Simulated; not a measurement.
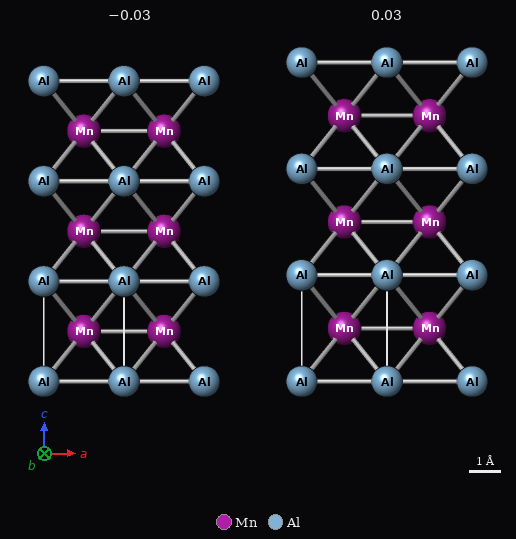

Crystalline MnAl (set up in P4/mmm), under equal strain along all axes (cell held, atoms fixed by symmetry), with energies (extrapolated to zero smearing) counted from the relaxed crystal, which is the row at zero. The picture shows the first and the last member. Style: ball-and-stick. Shown: the cell of the calculation, repeated 2 × 1 × 3 with one cell outlined, along the b axis.

Computed with an electronic-structure code: DFT PBEsol, scalar-relativistic, plane waves, PAW. (plane-wave cutoff 420 eV; k-point mesh 16 × 16 × 12; occupations gaussian; smearing width 0.1 eV; collinear spin)

| strain | energy (meV/atom) | a (Å) | c (Å) |
| --- | --- | --- | --- |
| −0.03 | 53.55 | 2.651 | 3.306 |
| −0.02 | ? | ? | ? |
| −0.01 | 5.46 | 2.706 | 3.375 |
| 0.0 | 0.00 | 2.733 | 3.409 |
| 0.01 | 5.19 | 2.760 | 3.443 |
| 0.02 | 19.95 | 2.788 | 3.477 |
| 0.03 | 43.31 | 2.815 | 3.511 |

Fill in the missing row.

Answer. A parabola through three neighbouring rows (−0.03, −0.01, 0.0) gives, with Lagrange weights, (0.3333)(53.55) + (1.0000)(5.46) + (−0.3333)(0.00) = 23.31 meV/atom. The calculation gives 22.92 meV/atom (a = 2.678 Å, c = 3.340 Å). The estimate is 0.39 meV/atom too high. From the first member to the last: Al–Al 2.651 → 2.815 Å, Mn–Mn 2.651 → 2.815 Å, Al–Mn 2.499 → 2.654 Å.

The whole series:

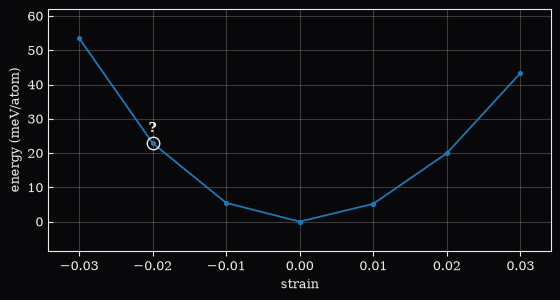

The cells carry a magnetic moment (2.0 to 2.3 μB per cell, summed over the sites, first to last member); only the order that this cell allows was tried.

Timing: 7 of the runs behind this (PBEsol single point; inputs of 2 atoms) took 17 to 37 s of wall time each (median 30 s), on one thread (processor not recorded). The program was a development build.
